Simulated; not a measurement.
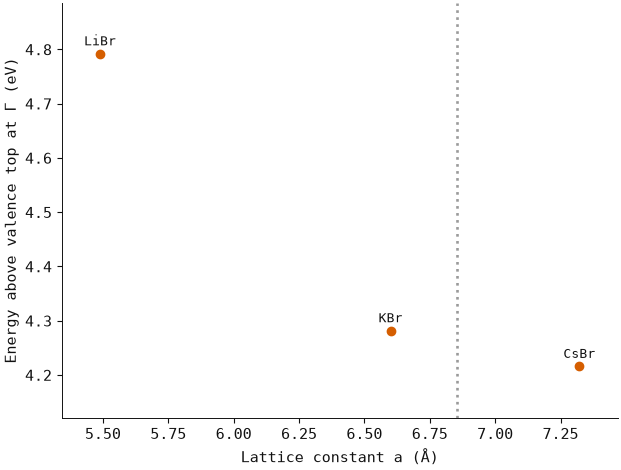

Lowest conduction level at Γ, counted from the valence-band top at Γ, for four rocksalt crystals against the lattice constant, each in its database cell. All by LAPW with PBEsol, without spin-orbit coupling, no moments; potentials: all-electron LAPW.

| compound | a (Å) | k mesh | Γ (eV) |
| --- | --- | --- | --- |
| LiBr | 5.489 | 8×8×8 | 4.79 |
| KBr | 6.600 | 7×7×7 | 4.28 |
| CsBr | 7.322 | 6×6×6 | 4.22 |

RbBr (a = 6.855 Å, dotted line) is left out. Estimate its value at Γ.

Answer. A straight line through the other values at Γ gives 4.30 eV. The run gives 4.21 eV at Γ, so the line is within 0.09 eV.

How does the value at Γ change from Li to Cs?

Answer. LiBr 4.79, KBr 4.28, RbBr 4.21 and CsBr 4.22 eV: it falls by 0.58 eV overall, and KBr and RbBr and RbBr and CsBr lie too close to rank.

LDA, GGA and most meta-GGA functionals understate gaps. Spin-orbit coupling is left out, which matters for Cs and Br. The usual form of CsBr is CsCl-type.

Timing: 4 timed runs behind this (inputs of 2 atoms) took 3.9 to 9.8 s of wall time each, on one thread of Intel Xeon Platinum 8488C (Sapphire Rapids), where recorded. Among them: PBEsol band structure, 3.9 s. Some hosts were shared, and the program was a development build.
